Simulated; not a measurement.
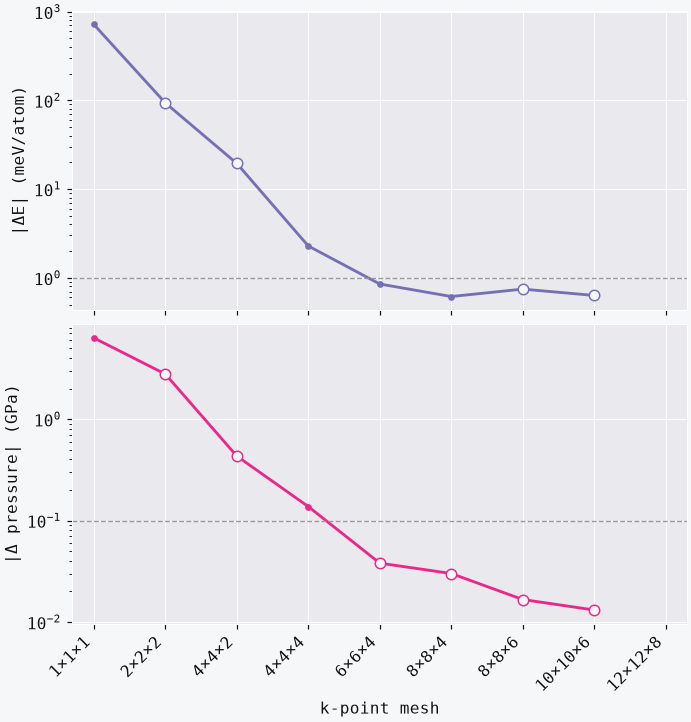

One cell, run at 9 values of the k-point mesh.
- system: CuO2 (Cmcm, 6 atoms in the cell)
- method: DFT PBEsol, scalar-relativistic, plane waves, PAW; cutoff 420 eV, Gaussian smearing of 0.1 eV, collinear spins
ΔE is the free energy less its value at the densest setting, 12×12×8.
Dashed lines or grey bands mark the tolerance: 1 meV/atom and 0.1 GPa.
On logarithmic panels, open markers lie below the reference value and filled ones above.
The atoms sit off their equilibrium sites.

Q: What is enough for the free energy to 1 meV/atom?

A: The free energy is within 1 meV/atom of the densest setting's value from 6×6×4 on. It is off by 720 meV/atom at 1×1×1, 19 meV/atom at 4×4×2 and 2.3 meV/atom at 4×4×4. The system is metallic at this level.

Q: And the pressure, to 0.1 GPa?

A: The pressure is within 0.1 GPa of the densest setting's value from 6×6×4 on. It is off by 6.3 GPa at 1×1×1, 0.43 GPa at 4×4×2 and 0.14 GPa at 4×4×4.

Cost: 9 timed runs behind this (PBEsol single point; inputs of 6 atoms) took 2.1 s to 2.1 min of wall time each (median 23 s), on one thread of Arm Neoverse V1. The hosts were shared, so the times are rough. The program was a development build.
